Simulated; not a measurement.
Take the following structure.

```
CELL_PARAMETERS angstrom
7.16105 0.00000 0.00000
0.00000 5.78745 0.00000
0.00000 0.00000 28.39526
ATOMIC_POSITIONS crystal
In 0.50000 0.00188 0.26763
In 0.00000 0.00188 0.26763
N 0.50000 0.62312 0.26763
N 0.00000 0.62312 0.26763
In 0.75000 0.50188 0.30403
In 0.25000 0.50188 0.30403
N 0.75000 0.12312 0.30403
N 0.25000 0.12312 0.30403
In 0.75000 0.00188 0.37683
In 0.25000 0.00188 0.37683
N 0.75000 0.62312 0.37683
N 0.25000 0.62312 0.37683
In 0.00001 0.49982 0.41122
In 0.50000 0.49984 0.41123
N 0.00000 0.12190 0.41222
N 0.50001 0.12190 0.41223
In 0.00004 0.00363 0.48838
In 0.50006 0.00365 0.48840
N 0.00003 0.62733 0.48611
N 0.50007 0.62734 0.48617
In 0.25001 0.47162 0.51246
In 0.75011 0.47153 0.51246
N 0.25004 0.11819 0.52136
N 0.75007 0.11807 0.52140
S 0.15580 0.72779 0.67624
F 0.15889 0.73244 0.73237
F 0.15252 0.72216 0.61982
F 0.32646 0.90411 0.67482
F 0.98507 0.55044 0.67741
F 0.01283 0.93853 0.67580
F 0.29876 0.51609 0.67640
```

Summarise the structure in words.

Answer. The stoichiometry is In$_{12}$SN$_{12}$F$_{6}$. The cell comprises 1 formula unit: 12 In, 1 S, 12 N, 6 F. S bonds to six F in an octahedral arrangement at 1.59 to 1.60 Å. Each F atom is coordinated by one S at 1.59 to 1.60 Å.

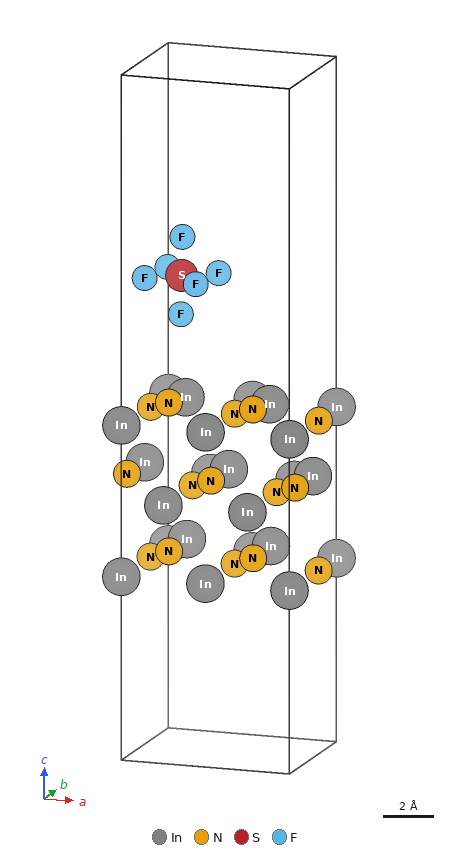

Drawn in the spheres-only manner and seen slightly off an axis. One simulation cell is framed, with atoms on its boundary repeated. Finite groups of bonded atoms are drawn whole.

The initial geometry was a structure based on an entry of the Crystallography Open Database, from which, or from its relaxed cell, a slab was cut and an adsorbate added. The atoms were relaxed in a fixed cell with DFT PBE, scalar-relativistic, plane waves, PAW, but for twelve held in place.

Some atoms or directions were held in place while the rest relaxed, and force components of up to 1.4 eV/Å remain.

The PBE relaxation behind this (31 atoms in its input) needed 5.8 min on 4 threads of Arm Neoverse V2, with a peak memory of 3.7 GiB. The command was `dft run input.yaml --threads 4 --pin off --max-ram 12288MiB --backend cpu --events-out ev --progress --plain --runs-dir out`. The host was shared with other jobs. The program was a development build.
